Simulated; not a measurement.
## Single-point calculation of K3IO

K3IO (Pm-3m, 5 atoms in the cell), computed with DFT PBE, scalar-relativistic, plane waves, PAW, no spin polarisation.

The structure derives from a Materials Project entry. It belongs to a series of runs on one base structure; here: as before, with the keys of group mesh set back to the reference's.

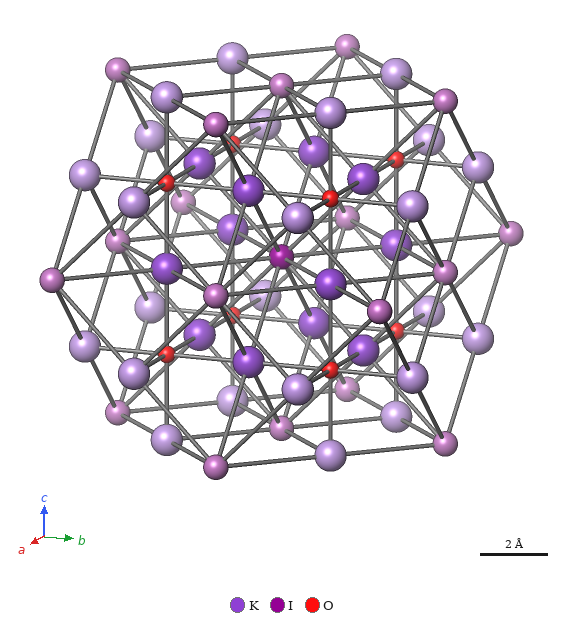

The structure (ball-and-stick view of the cell of the calculation, seen slightly off an axis; neighbours outside the cell are drawn fainter).

### The input
```yaml
crystal:
  lattice:
    - [5.29423015, 0.0, 0.0]
    - [0.0, 5.29423015, 0.0]
    - [0.0, 0.0, 5.29423015]
  atoms:
    - { symbol: K, position: [0.5, 0.0, 0.0] }
    - { symbol: K, position: [0.0, 0.0, 0.5] }
    - { symbol: K, position: [0.0, 0.5, 0.0] }
    - { symbol: I, position: [0.5, 0.5, 0.5] }
    - { symbol: O, position: [0.0, 0.0, 0.0] }
basis:
  ecutwfc: 520
kpoints:
  mp_grid: { grid: [4, 4, 4] }
hamiltonian:
  xc: pbe
scf:
  occupations: { method: gaussian, width: 0.1 }
  convergence: { dr2_threshold: "1e-4 eV" }
  max_iter: 66
output:
  forces: true
  stress: true
  eigenvalues: true
```

Machine: 1 thread of an x86-64 CPU, shared host.

Launch command:
```bash
dft run input.yaml --threads 1 --pin off --max-ram 1331MiB --backend cpu --events-out ev --progress --plain --runs-dir out
```

### What the program printed
```
Warning: scf.convergence.dr2_threshold = 1e-4 eV is looser than this run's default, which is 1e-7 eV or tighter. The error in the forces grows as the threshold's square root, so leave the key out unless less accurate forces are enough
Warning: output.stress: scf.convergence.dr2_threshold = 1e-4 eV is looser than the 5e-10 eV advised for a printed stress (1e-10 eV for each atom of the cell: 5). What an SCF threshold leaves in a stress goes as its square root, and in the free energy as the threshold itself, and one threshold admits the most on a small cell: of the crystals measured, under no hybrid functional and no lock of the moments, on runs that ended without the residual-converged pass, on stresses that held no estimate of that error, the worst erred by over 100 MPa in a component at 1e-7 eV an atom and by under 5 at 1e-10. Set scf.convergence.dr2_threshold to 5e-10 eV or tighter. The threshold is an SCF's pass mark: one that does not reach it within its budget of iterations ends unconverged, or closes short of it on a stop that the run arms, and scf.convergence.dr2_threshold's page says what that costs each kind of run
Engine: dft, x86_64-unknown-linux-gnu
Pseudopotentials: kind: paw
Pseudopotential: K, paw, valence charge 9, recommended cutoff 420 eV (normal), K.paw
Pseudopotential: I, paw, valence charge 17, recommended cutoff 420 eV (normal), I.paw
Pseudopotential: O, paw, valence charge 6, recommended cutoff 420 eV (normal), O.paw
Functional definition: PBE
  parameter kappa = 0.804
  parameter beta = 0.06672455060314922
  exchange = pbe_x(kappa = kappa, mu = beta*pi^2/3)
  correlation = pbe_c(beta = beta)
Crystal: 5 atoms, lattice volume = 148.391 Å³
Basis set: ecut = 520 eV, 3911 PW (Γ), exchange–correlation on 80×80×80 points (8 copies of the dense FFT grid, shifted against one another)
Bands: 30, of which v1, the nominal top of the filled ones, is band 25 counted from 1 (24 counted from 0)
Symmetry: 48 space group operations
Space group: Pm-3m (ITA 221), of the structure as read, at distance tolerance 5.3e-5 Å
k-points: 10 of 64
Non-local potential: K, projectors of the file, l = 0: 3, l = 1: 2, l = 2: 2
Non-local potential: I, projectors of the file, l = 0: 2, l = 1: 2, l = 2: 2, l = 3: 2
Non-local potential: O, projectors of the file, l = 0: 2, l = 1: 2, l = 2: 1
PAW form: soft (Blöchl's): semilocal exchange-correlation on the pseudo side does not see the compensation charge
PAW one-centre angular grid: K, 110 points (default); XC on 64 Gauss nodes
PAW one-centre angular grid: I, 590 points (default); XC on 64 Gauss nodes
PAW one-centre angular grid: O, 110 points (default); XC on 64 Gauss nodes
Initial density: superposition of atomic densities (neutral atoms: chi_scale 0, normalization atom), corrected by the library's trained network
Initial wavefunctions: pseudopotential atomic-orbital guess
Functional: x = pbe(κ = 0.804, μ = 0.2195149727645171), c = pbe(β = 0.06672455060314922)
SCF iter   1: F=—  HF=-12697.449719 eV  |F-HF|=—  |Δ(HF+E_count)|=         —  Δρ=8.04e-4  dr2=8.16e-4  ethr=1.77e-3  ⟨swp⟩=8.7  Hψ=1517  notcnv=0
preconditioner: auto → Resta (q_TF=auto, 2.276 Å⁻¹)  ε∞=2.8  [insulator: Δε(μ)=1.140 eV  Ē_g=13.381 eV  σ=0.100 eV  W_gap=1.00  n_scr=26 (ndim 8)  ℏωp=17.8 eV  f_vac=0.069  D(μ)=0.00/eV (n_scr^D=0)  ε∞_Penn≈2.8]
SCF iter   2: F=—  HF=-12697.446847 eV  |F-HF|=—  |Δ(HF+E_count)|=   2.87e-3  Δρ=4.14e-4  dr2=3.10e-4  ethr=1.63e-6  ⟨swp⟩=3.1  Hψ=793  notcnv=0
SCF iter   3: F=—  HF=-12697.447009 eV  |F-HF|=—  |Δ(HF+E_count)|=   1.63e-4  Δρ=2.04e-4  dr2=5.37e-5  ethr=6.19e-7  ⟨swp⟩=2.0  Hψ=537  notcnv=0
automatic band count: iteration 3 solves 29 bands in place of 30: the levels show a gap, and the empty bands left out lie too high to hold charge; the band table lists the bands solved (type scf.n_extra_bands for more)
iter 4 did not close the SCF: its close was put off for the readings that it lacked (scf_convergence_deferred on its scf_iter line)
SCF iter   4: F=-12697.447085 eV  HF=-12697.447103 eV  |F-HF|=1.83e-5  |Δ(HF+E_count)|=   9.36e-5  Δρ=1.38e-4  dr2=3.14e-5  ethr=1.07e-7  ⟨swp⟩=2.0  Hψ=460  notcnv=0
iter 5 did not close the SCF: its close was put off for the readings that it lacked (scf_convergence_deferred on its scf_iter line)
SCF iter   5: F=-12697.447099 eV  HF=-12697.447102 eV  |F-HF|=3.86e-6  |Δ(HF+E_count)|=   4.80e-7  Δρ=7.14e-5  dr2=7.07e-6  ethr=6.29e-8  ⟨swp⟩=2.0  Hψ=460  notcnv=0
SCF iter   6: F=-12697.447103 eV  HF=-12697.447103 eV  |F-HF|=1.44e-7  |Δ(HF+E_count)|=   8.15e-7  Δρ=1.93e-5  dr2=5.45e-7  ethr=1.41e-8  ⟨swp⟩=3.7  Hψ=1103  notcnv=0
SCF 1 converged in 6 iterations: F = -12697.447103 eV  dr2 = 5.45e-7
  greatest PAW one-centre occupation: 0.999 electrons in one spin orbital (limit 2), on the I atom at site 3 (counted from 0), in its partial waves of l = 2
```

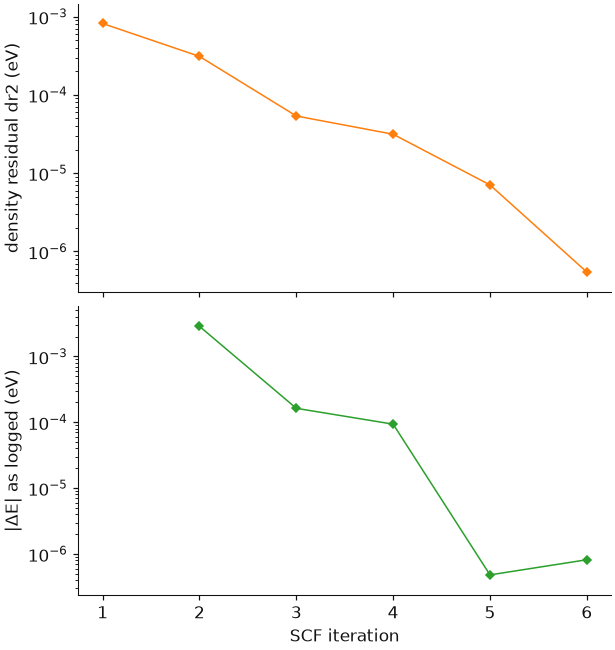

Convergence of the self-consistent field: density residual dr2 and size of the energy change against the SCF iteration. The residual falls at every step.

```
SCF converged after 6 iterations
Free energy (F): -12697.447103 eV
Harris-Foulkes:  -12697.447103 eV  (|F-HF|=1.44e-7)
Internal energy: -12697.447103 eV  (E = F + TS)
E sigma→0 (E₀):  -12697.447103 eV
Fermi energy:    6.137839 eV
--- Per-component energies (eV) ---
  E_band       = -687.137903
  E_kinetic    = 1127.597887
  E_local      = -4095.115637  (includes V_loc(G=0)·N_el)
  E_nonlocal   = -3.617295
  E_hartree    = 1772.141232
  E_xc         = -609.549953
  E_vxc        = -720.301223  (∫ρ·V_xc dr)
  E_paw        = -7320.261515  (= ΣΔE_a)
  E_vpaw       = -539.954479  (= ΣTr[D̂ρ^β])
  E_aug_tail   = 0.000675  (compensation charges beyond the density's cutoff)
  E_ewald      = -3568.642498
  E_smearing   = -0.000000  (= −TS)
  E_closure    = 0.000000  (closes the sum)
  Σ components = -12697.447103   (vs F -12697.447103, Δ=0.00e0)
--- Forces (eV/Å), atoms counted from 1 ---
  atom   1  K     -0.00000000    -0.00000000     0.00000000
  atom   2  K      0.00000000     0.00000000     0.00000000
  atom   3  K      0.00000000     0.00000000     0.00000000
  atom   4  I      0.00000000    -0.00000000     0.00000000
  atom   5  O      0.00000000    -0.00000000     0.00000000
  max |Σ_I F_I| component: 5.58e-29 eV/Å
--- Stress (GPa, compression-positive) ---
        0.943872       0.000000       0.000000
        0.000000       0.943872       0.000000
        0.000000       0.000000       0.943872
  P = ⅓ Tr σ = 0.9439 GPa (9.439 kbar)
--- Band table (eV; the first three rows and the last of 10) ---
  k-point 0: bands = ["-40.2469", "-40.2469", "-40.2469", "-40.2465", "-40.2465", "-24.6153", "-24.5382", "-24.5382", "-9.0133", "-8.3509", "-8.3509", "-8.3509", "-8.1873", "-8.1873", "-8.1873", "-7.9219", "-7.7947", "-7.7947", "-7.7947", "2.1898", "2.1898", "2.1898", "5.5684", "5.5684", "5.5684", "6.6977", "7.7445", "7.7445", "9.4836"]
  k-point 1: bands = ["-40.2469", "-40.2469", "-40.2469", "-40.2465", "-40.2465", "-24.6053", "-24.5477", "-24.5381", "-9.2143", "-8.4304", "-8.3209", "-8.3209", "-8.2000", "-8.2000", "-8.1935", "-7.8115", "-7.8115", "-7.7713", "-7.5764", "1.8317", "2.1521", "2.1521", "5.1563", "5.5057", "5.5057", "7.3975", "8.1010", "8.5095", "9.7553"]
  k-point 2: bands = ["-40.2469", "-40.2469", "-40.2469", "-40.2465", "-40.2465", "-24.5894", "-24.5630", "-24.5380", "-9.3611", "-8.5064", "-8.2730", "-8.2730", "-8.2302", "-8.2302", "-8.1996", "-7.8289", "-7.8289", "-7.6406", "-7.3937", "1.5328", "2.1150", "2.1150", "4.8284", "5.4486", "5.4486", "8.0400", "8.5884", "9.6855", "10.4539"]
  k-point 9: bands = ["-40.2469", "-40.2469", "-40.2469", "-40.2465", "-40.2465", "-24.5623", "-24.5623", "-24.5623", "-9.8571", "-8.4174", "-8.4174", "-8.4174", "-8.0634", "-8.0634", "-8.0634", "-7.8671", "-7.6753", "-7.6753", "-7.0251", "1.9173", "1.9173", "1.9173", "4.6284", "4.6284", "4.6284", "8.8519", "8.8519", "8.8519", "9.9968"]
```

### Summary

- outcome: converged
- space group (tolerance 0.01 Å): Pm-3m (221)
- electrons treated: 50
- free energy: −12697.4471 eV
- Fermi energy: 6.138 eV
- gap on the k-point mesh: 1.13 eV
- pressure: 0.94 GPa
- largest force (length of the vector): under 0.001 eV/Å
- wall time: 6.9 s
- peak memory: 0.42 GiB

### Remarks

The program warns: the SCF threshold is loose for the printed forces; the SCF threshold is looser than advised for the printed stress.
